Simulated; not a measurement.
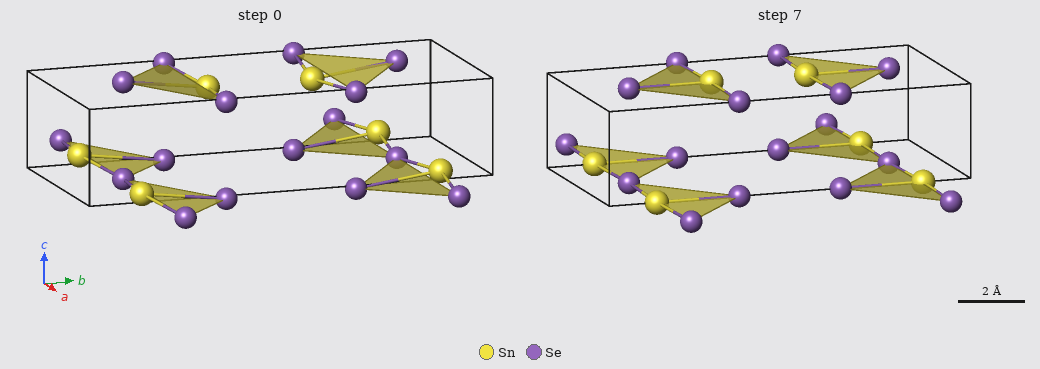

The structure of crystalline SnSe (set up in Pmmn) before (left) and after (right) a relaxation, at one scale.

Style: polyhedral. Shown: the cell of the calculation, slightly off an axis.

Level of theory: DFT LDA, scalar-relativistic, plane waves, PAW. Set-up: plane-wave cutoff 420 eV; k-point mesh 6 × 4 × 12; occupations gaussian; smearing width 0.1 eV; no spin polarisation; cell and atoms relaxed; force threshold 0.005 eV/Å; at most 80 steps.

**Summarise the run.**

The largest moves relative to the cell, 0.26 Å, are those of Sn and Se atoms. By element the largest moves are Se 0.26 Å, Sn 0.26 Å. The volume changes by −12.8 %, with a 5.744 → 5.732 Å (−0.2 %), b 13.133 → 11.761 Å (−10.4 %), c 3.046 → 2.974 Å (−2.4 %). Near-neighbour distances that change, for instance: Se–Se 4.224 → 3.301 Å, Se–Sn 2.774 → 2.684 Å, Se–Sn 2.906 → 2.868 Å. Bond angles that change, for instance: Se–Sn–Se 162.5° → 175.8°, Sn–Se–Sn 162.5° → 175.8°, Sn–Se–Sn 98.4° → 92.1°. The space group (tolerance 0.01 Å) goes from Pmmn (No. 59) to Cmmm (No. 65). Over 5 accepted moves (7 points after the start) the energy falls by 69.1 meV per atom. Largest force component: 0.24 eV/Å at the start, 0.0021 eV/Å at the end. The pressure goes from −3.80 to −0.02 GPa. The line search rejected the trial step at point 3 of the run, counted from 0. At 1 point the geometry stayed and the basis and grid were re-selected for the new cell (energy shift of 0.5 meV per atom at most each time). Cost: 5.1 min on 2 threads of Oxide Virtual Turin-like Processor (Zen 5) (shared host), peak memory 1.2 GiB.

Limits of the set-up: without a dispersion correction the spacing of layers or molecules that only dispersion holds together is unreliable.
